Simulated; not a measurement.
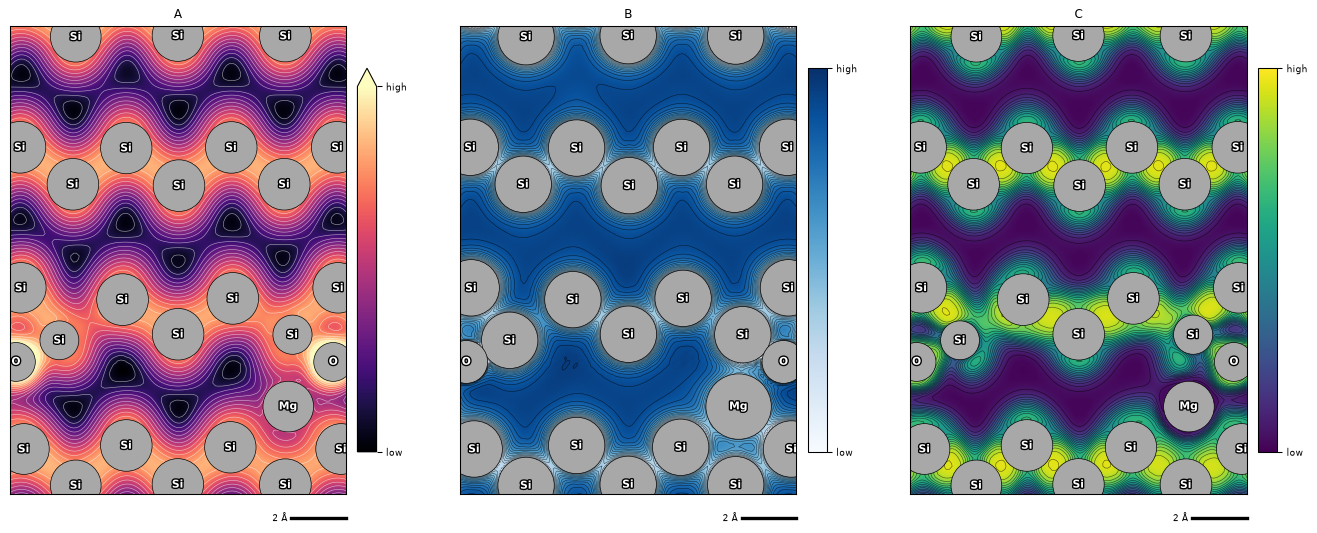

MgSi54O (cell charge +2, with a compensating background) (cell with a defect): 3 fields on the (011̄) plane of the calculation cell, with unlabelled colour scales. Grey discs cover the atomic cores.

Method: DFT PBE, scalar-relativistic, plane waves, PAW.

MgSi54O (cell charge +2, with a compensating background) (cell with a defect), 56 atoms, a = 11.60 Å, b = 11.60 Å, c = 11.60 Å, α = 60.00°, β = 60.00°, γ = 60.00°.

**Match the panels to the quantities (electron localisation function, electrostatic potential energy of an electron and valence pseudo-density).**

Panel A: valence pseudo-density. Panel B: electrostatic potential energy of an electron (low next to the atoms, rising into the space between them). Panel C: electron localisation function. From the grid: Si–Si (2.32 Å): ρ at the midpoint is about 0.58 e/Å³; the ELF peaks at about 0.95 between the atoms.

Time and hardware: the PBE relaxation behind this (56 atoms in its input) took 71 s of wall time on 8 threads of Intel Xeon Platinum 8259CL (Skylake/Cascade Lake), with a peak memory of 7.8 GiB. The host was shared with other jobs. The program was a development build.
